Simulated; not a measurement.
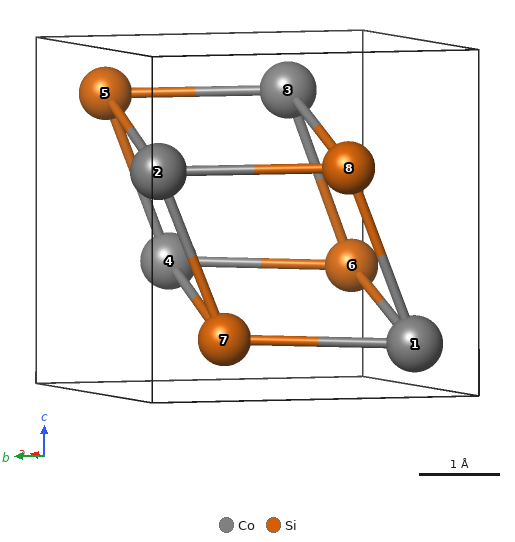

**Figure 1.** The structure as given in the input (ball-and-stick view of the cell of the calculation, seen at an oblique angle; atoms are numbered from 1 in the order of the input).

**Field-gradient calculation of CoSi**

CoSi (8 atoms in the cell), computed with DFT PBEsol, scalar-relativistic, plane waves, PAW, no spin polarisation.

The structure derives from an entry of the Crystallography Open Database. Figures and captions count atoms from 1; the log counts them from 0 in places.

### The input
```yaml
crystal:
  lattice:
    - [4.3878958441, 0.0, 0.0]
    - [0.0, 4.3878958441, 0.0]
    - [0.0, 0.0, 4.3878958441]
  atoms:
    - { symbol: Co, position: [0.14537572, 0.14537572, 0.14537572] }
    - { symbol: Co, position: [0.35462428, 0.85462428, 0.64537572] }
    - { symbol: Co, position: [0.64537572, 0.35462428, 0.85462428] }
    - { symbol: Co, position: [0.85462428, 0.64537572, 0.35462428] }
    - { symbol: Si, position: [0.8432734664, 0.8432734664, 0.8432734664] }
    - { symbol: Si, position: [0.6567265336, 0.1567265336, 0.3432734664] }
    - { symbol: Si, position: [0.3432734664, 0.6567265336, 0.1567265336] }
    - { symbol: Si, position: [0.1567265336, 0.3432734664, 0.6567265336] }
basis:
  ecutwfc: 420
kpoints:
  mp_grid: { grid: [8, 8, 8] }
hamiltonian:
  xc: pbesol
scf:
  occupations: { method: fermi_dirac, width: 0.15 }
output:
  forces: true
  stress: true
  eigenvalues: true
  efg: {}
checkpoint:
  read: start.run
  write: ck
  compress: false
  write_wavefunctions: false
  write_every: 100000
```

Launched with:
```bash
dft run input.yaml --threads 2 --pin off --max-ram 5120MiB --backend cpu --events-out ev --progress --plain --runs-dir out
```

### The program's output
```
band count auto-derived: 52 (N_el = 84.0; filled up to band 42; 51 by the electrons, moments and atoms)
Engine: dft, x86_64-unknown-linux-gnu
Pseudopotentials: kind: paw
Pseudopotential: Co, paw, valence charge 17, recommended cutoff 420 eV (normal), Co.paw
Pseudopotential: Si, paw, valence charge 4, recommended cutoff 420 eV (normal), Si.paw
Functional definition: PBEsol
  exchange = pbesol_x
  correlation = pbesol_c
Crystal: 8 atoms, lattice volume = 84.483 Å³
Basis set: ecut = 420 eV, 1647 PW (Γ), exchange–correlation on 60×60×60 points (8 copies of the dense FFT grid, shifted against one another)
Bands: 52, of which v1, the nominal top of the filled ones, is band 42 counted from 1 (41 counted from 0)
Symmetry: 12 space group operations
Space group: P213 (ITA 198), of the structure as read, at distance tolerance 4.4e-5 Å
k-points: 45 of 512 (time reversal used)
Non-local potential: Co, projectors of the file, l = 0: 3, l = 1: 2, l = 2: 3, l = 3: 1
Non-local potential: Si, projectors of the file, l = 0: 2, l = 1: 2, l = 2: 2
PAW form: soft (Blöchl's): semilocal exchange-correlation on the pseudo side does not see the compensation charge
PAW frozen core: Co, regenerated for the run's functional, and the local potential with it (the file was generated under x = pbe(κ = 0.804, μ = 0.2195149727645171), c = pbe(β = 0.06672455060314922))
PAW frozen core: Si, regenerated for the run's functional, and the local potential with it (the file was generated under x = pbe(κ = 0.804, μ = 0.2195149727645171), c = pbe(β = 0.06672455060314922))
PAW one-centre angular grid: Co, 590 points (default); XC on 64 Gauss nodes
PAW one-centre angular grid: Si, 110 points (default); XC on 64 Gauss nodes
Initial density: read from a saved state, or passed on in memory by an earlier SCF of this step, an earlier step, the calling program or the single point that the run made first
Initial wavefunctions: pseudopotential atomic-orbital guess
Functional: x = pbesol(κ = 0.804, μ = 0.12345679012345678), c = pbesol(β = 0.046)
iter 1 solved again at ethr=1.72e-6 eV; its pass at ethr=3.10e-3 eV (dr2=1.45e-3 eV) is discarded
SCF iter   1: F=—  HF=-22863.853526 eV  |F-HF|=—  |Δ(HF+E_count)|=         —  Δρ=4.16e-6  dr2=9.57e-9  ethr=1.72e-6  ⟨swp⟩=3.0  Hψ=14020  notcnv=0
eigensolver tolerance schedule: the retry pair's looser diagonalisation over-reported the residual by 150983.38 of it (diagonalisation noise at an unbounded share of the residual, at the tolerance the schedule requests for it); recorded, not acted on — ethr = c·dr2/N_el stays at c = 1.0e-1
preconditioner: auto → Kerker (q_TF=auto, 2.726 Å⁻¹)  [metal: Δε(μ)=0.146 eV  Ē_g=7.161 eV  σ=0.150 eV  W_gap=0.23  n_scr=26 (ndim 8)  ℏωp=29.1 eV  f_vac=0.000  D(μ)=2.38/eV (n_scr^D=18)]
SCF iter   2: F=—  HF=-22863.853554 eV  |F-HF|=—  |Δ(HF+E_count)|=   2.76e-5  Δρ=3.25e-6  dr2=5.16e-9  ethr=1.14e-11  ⟨swp⟩=4.0  Hψ=6482  notcnv=0
iter 3 did not close the SCF: its close was put off for the readings that it lacked (scf_convergence_deferred on its scf_iter line)
SCF iter   3: F=-22863.853553 eV  HF=-22863.853554 eV  |F-HF|=1.52e-9  |Δ(HF+E_count)|=  5.68e-10  Δρ=1.75e-6  dr2=1.55e-9  ethr=6.14e-12  ⟨swp⟩=1.0  Hψ=2340  notcnv=0
iter 4 did not close the SCF: its close was put off for the readings that it lacked (scf_convergence_deferred on its scf_iter line)
SCF iter   4: F=-22863.853553 eV  HF=-22863.853554 eV  |F-HF|=4.04e-10  |Δ(HF+E_count)|=  1.71e-10  Δρ=8.83e-7  dr2=4.22e-10  ethr=1.84e-12  ⟨swp⟩=1.0  Hψ=2340  notcnv=0
iter 5 did not close the SCF: its close was put off for the readings that it lacked (scf_convergence_deferred on its scf_iter line)
SCF iter   5: F=-22863.853554 eV  HF=-22863.853554 eV  |F-HF|=2.11e-10  |Δ(HF+E_count)|=  2.55e-11  Δρ=6.37e-7  dr2=2.24e-10  ethr=1.00e-12  ⟨swp⟩=1.0  Hψ=2340  notcnv=0
iter 6 did not close the SCF: its close was put off for the readings that it lacked (scf_convergence_deferred on its scf_iter line)
SCF iter   6: F=-22863.853554 eV  HF=-22863.853554 eV  |F-HF|=1.31e-10  |Δ(HF+E_count)|=  1.46e-11  Δρ=4.75e-7  dr2=1.26e-10  ethr=1.00e-12  ⟨swp⟩=1.0  Hψ=2340  notcnv=0
SCF iter   7: F=-22863.853554 eV  HF=-22863.853554 eV  |F-HF|=6.55e-11  |Δ(HF+E_count)|=  7.28e-12  Δρ=3.45e-7  dr2=6.65e-11  ethr=1.00e-12  ⟨swp⟩=1.1  Hψ=4927  notcnv=0
SCF 1 converged in 7 iterations: F = -22863.853554 eV  dr2 = 6.65e-11
  greatest PAW one-centre occupation: 1.001 electrons in one spin orbital (limit 2), on the Co atom at site 1 (counted from 0), in its partial waves of l = 1
SCF converged after 7 iterations
Free energy (F): -22863.853554 eV
Harris-Foulkes:  -22863.853554 eV  (|F-HF|=6.55e-11)
Internal energy: -22863.650395 eV  (E = F + TS)
E sigma→0 (E₀):  -22863.751974 eV
Entropy (-TS):   -0.203159 eV (-25.395 meV/atom)
Fermi energy:    17.294382 eV
--- Per-component energies (eV) ---
  E_band       = -908.001737
  E_kinetic    = 2018.325647
  E_local      = -14064.464351  (includes V_loc(G=0)·N_el)
  E_nonlocal   = 1929.813727
  E_hartree    = 6105.168158
  E_xc         = -865.986820
  E_vxc        = -1027.064380  (∫ρ·V_xc dr)
  E_paw        = -7934.616857  (= ΣΔE_a)
  E_vpaw       = -1974.947633  (= ΣTr[D̂ρ^β])
  E_aug_tail   = 0.000196  (compensation charges beyond the density's cutoff)
  E_ewald      = -10052.770015
  E_core_change = 0.879920  (= ΣΔE_core)
  E_smearing   = -0.203159  (= −TS)
  E_closure    = 0.000000  (closes the sum)
  Σ components = -22863.853554   (vs F -22863.853554, Δ=0.00e0)
--- Forces (eV/Å), atoms counted from 1 ---
  atom   1  Co    -0.00004868    -0.00004868    -0.00004868
  atom   2  Co     0.00004868     0.00004868    -0.00004868
  atom   3  Co    -0.00004868     0.00004868     0.00004868
  atom   4  Co     0.00004868    -0.00004868     0.00004868
  atom   5  Si     0.00010552     0.00010552     0.00010552
  atom   6  Si    -0.00010552    -0.00010552     0.00010552
  atom   7  Si     0.00010552    -0.00010552    -0.00010552
  atom   8  Si    -0.00010552     0.00010552    -0.00010552
  max |Σ_I F_I| component: 4.39e-17 eV/Å
--- Stress (GPa, compression-positive) ---
        0.002491      -0.000000       0.000000
       -0.000000       0.002491       0.000000
        0.000000       0.000000       0.002491
  P = ⅓ Tr σ = 0.0025 GPa (0.025 kbar)
--- PAW observables at the nuclei: V_zz in 10²¹ V/m², potentials from the cell's mean, atoms counted from 1 ---
  atom   1  Co V_zz =    +0.870132   η = 0.0000   by run symmetry: allowed
            electrostatic potential = -3392.203108 V   contact ρ = none
  atom   2  Co V_zz =    +0.870132   η = 0.0000   by run symmetry: allowed
            electrostatic potential = -3392.203108 V   contact ρ = none
  atom   3  Co V_zz =    +0.870132   η = 0.0000   by run symmetry: allowed
            electrostatic potential = -3392.203108 V   contact ρ = none
  atom   4  Co V_zz =    +0.870132   η = 0.0000   by run symmetry: allowed
            electrostatic potential = -3392.203108 V   contact ρ = none
  atom   5  Si V_zz =    -2.394781   η = 0.0000   by run symmetry: allowed
            electrostatic potential = -1368.606930 V   contact ρ = none
  atom   6  Si V_zz =    -2.394781   η = 0.0000   by run symmetry: allowed
            electrostatic potential = -1368.606930 V   contact ρ = none
  atom   7  Si V_zz =    -2.394781   η = 0.0000   by run symmetry: allowed
            electrostatic potential = -1368.606930 V   contact ρ = none
  atom   8  Si V_zz =    -2.394781   η = 0.0000   by run symmetry: allowed
            electrostatic potential = -1368.606930 V   contact ρ = none
--- Band table (eV; the first three rows and the last of 45) ---
  k-point 0: bands = ["-77.4171", "-77.4036", "-77.4036", "-77.4036", "-40.9529", "-40.9529", "-40.9529", "-40.9062", "-40.8676", "-40.8676", "-40.8676", "-40.8259", "-40.8259", "-40.8087", "-40.8087", "-40.8087", "3.2055", "8.8227", "8.8227", "8.8227", "11.4887", "11.4887", "11.4887", "13.2399", "13.2399", "13.2399", "13.8983", "13.9437", "13.9437", "14.2804", "14.2804", "14.2804", "14.7474", "14.7474", "14.7474", "16.2000", "16.2000", "16.2000", "16.3457", "16.3457", "17.1465", "17.1465", "17.1465", "19.8002", "19.8002", "19.8002", "20.1609", "20.1609", "20.8439", "20.8439", "20.8439", "22.0640"]
  k-point 1: bands = ["-77.4168", "-77.4052", "-77.4035", "-77.4026", "-40.9572", "-40.9535", "-40.9470", "-40.9075", "-40.8743", "-40.8692", "-40.8591", "-40.8255", "-40.8242", "-40.8104", "-40.8099", "-40.8077", "3.3250", "8.0185", "8.8971", "9.3970", "11.0475", "11.5601", "12.0849", "12.6404", "12.9812", "13.7828", "13.8076", "13.9660", "14.1334", "14.2377", "14.2830", "14.2906", "14.6587", "14.7311", "14.9623", "16.0660", "16.0853", "16.3155", "16.3504", "16.3717", "16.9517", "17.0973", "17.4552", "19.2968", "19.4188", "19.6998", "19.8161", "20.4503", "21.0285", "21.0455", "21.2851", "22.5184"]
  k-point 2: bands = ["-77.4156", "-77.4072", "-77.4032", "-77.4021", "-40.9596", "-40.9552", "-40.9400", "-40.9113", "-40.8788", "-40.8731", "-40.8495", "-40.8246", "-40.8202", "-40.8134", "-40.8126", "-40.8078", "3.6799", "7.0169", "9.1145", "9.8583", "10.8422", "11.7157", "12.0366", "12.5391", "12.7474", "13.4631", "14.0226", "14.0342", "14.2144", "14.2992", "14.3555", "14.4237", "14.6538", "14.7678", "15.1099", "15.7797", "16.0285", "16.2340", "16.3690", "16.4630", "16.8218", "16.9584", "17.9114", "18.9207", "18.9469", "19.1768", "19.6855", "20.7873", "21.2431", "21.3191", "21.9329", "22.6685"]
  k-point 44: bands = ["-77.4069", "-77.4069", "-77.4069", "-77.4069", "-40.9450", "-40.9450", "-40.9450", "-40.9450", "-40.8593", "-40.8593", "-40.8593", "-40.8593", "-40.8076", "-40.8076", "-40.8076", "-40.8076", "7.5582", "7.5582", "7.5582", "7.5582", "10.0137", "10.0137", "10.0137", "10.0137", "13.9709", "13.9709", "13.9709", "13.9709", "14.2073", "14.2073", "14.2073", "14.2073", "15.7628", "15.7628", "15.7628", "15.7628", "15.8670", "15.8670", "15.8670", "15.8670", "16.9219", "16.9219", "16.9219", "16.9219", "22.7419", "22.7419", "22.7419", "22.7419", "23.0782", "23.0782", "23.0782", "23.0782"]
```

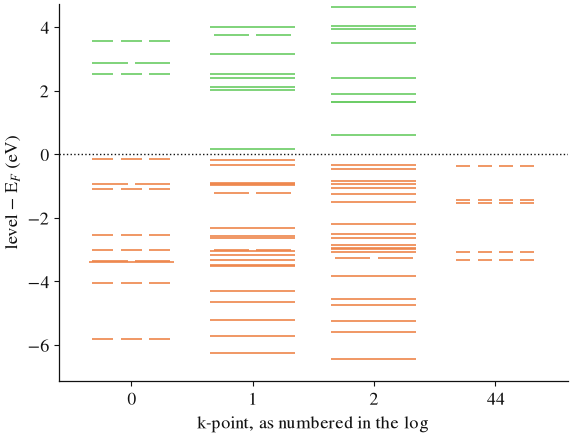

**Figure 2.** Kohn–Sham levels near the Fermi level (dotted) at the few k-points that the log prints; levels within 0.02 eV of each other stand side by side. The system is metallic on the full mesh.

### Results in brief

```csv
quantity,value
outcome,converged
space group (tolerance 0.01 Å),P2₁3 (198)
electrons treated,84
free energy,−22863.8536 eV
Fermi energy,17.294 eV
gap on the k-point mesh,none (metallic)
pressure,0.00 GPa
field gradient V_zz (10²¹ V/m²),"Co 0.87, Co 0.87, Co 0.87, Co 0.87, Si −2.39, Si −2.39, Si −2.39, Si −2.39"
largest force (length of the vector),under 0.001 eV/Å
hardware,"2 threads of Intel Xeon @ 2.70GHz, 189 GiB of memory available, shared host"
wall time,10 s (CPU time 19 s)
peak memory,0.46 GiB
```

### Notes

Results are sensitive to the k-point mesh. The run has no spin polarisation, so a magnetic state may lie lower.
